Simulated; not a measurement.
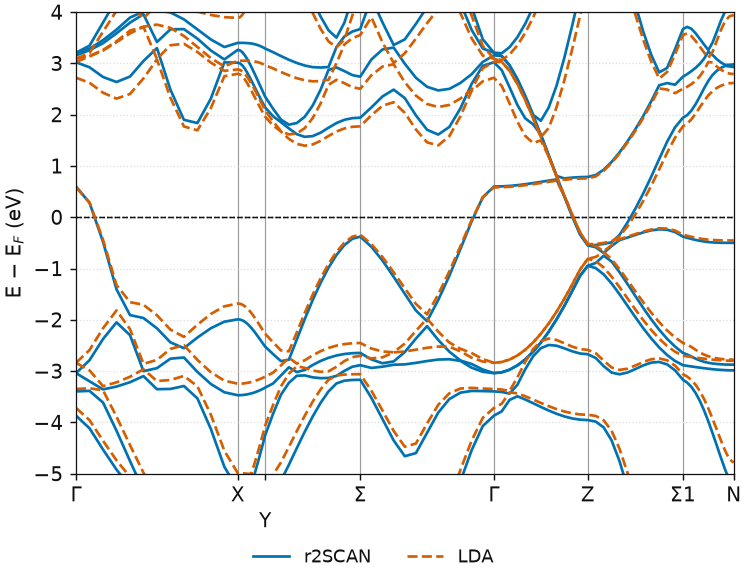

Band structures of WSi₂, space group I4/mmm (No. 139), 3 atoms in the primitive cell (a = 3.214 Å, c = 7.830 Å (tetragonal axes)), by two methods on the same cell. Each is counted from its own Fermi level.

Q: What changes from one method to the other?

A: Both give a metal. Levels within 1 eV of the Fermi level differ by 0.04 eV on average and by 0.18 eV at most (between Z and Σ1). Filled levels 1 to 5 eV under it lie 0.17 eV higher on average in LDA than in r2SCAN.

Settings. r2SCAN: all-electron LAPW, no spin polarisation, no spin-orbit coupling, 12×12×12 k mesh, Fermi-Dirac smearing of 0.05 eV. LDA: all-electron LAPW, no spin polarisation, no spin-orbit coupling, 12×12×12 k mesh, Fermi-Dirac smearing of 0.05 eV.

In reduced coordinates of the cell that was run, X is (0, 0, 0.5), Y is (−0.084, 0.084, 0.5), Σ is (−0.292, 0.292, 0.292), Z is (0.5, 0.5, −0.5), Σ1 is (0.292, 0.708, −0.292) and N is (0, 0.5, 0). The cell is at −1 GPa in r2SCAN and −6 GPa in LDA. Spin-orbit coupling is left out, which matters for W.

Wall-clock times with 3 atoms in the input: LDA band structure, 37 s; r2SCAN band structure, 44 s. They ran on 2 threads of Arm Neoverse V1. This isn't a like-for-like benchmark. The hosts were shared, and the program was a development build.
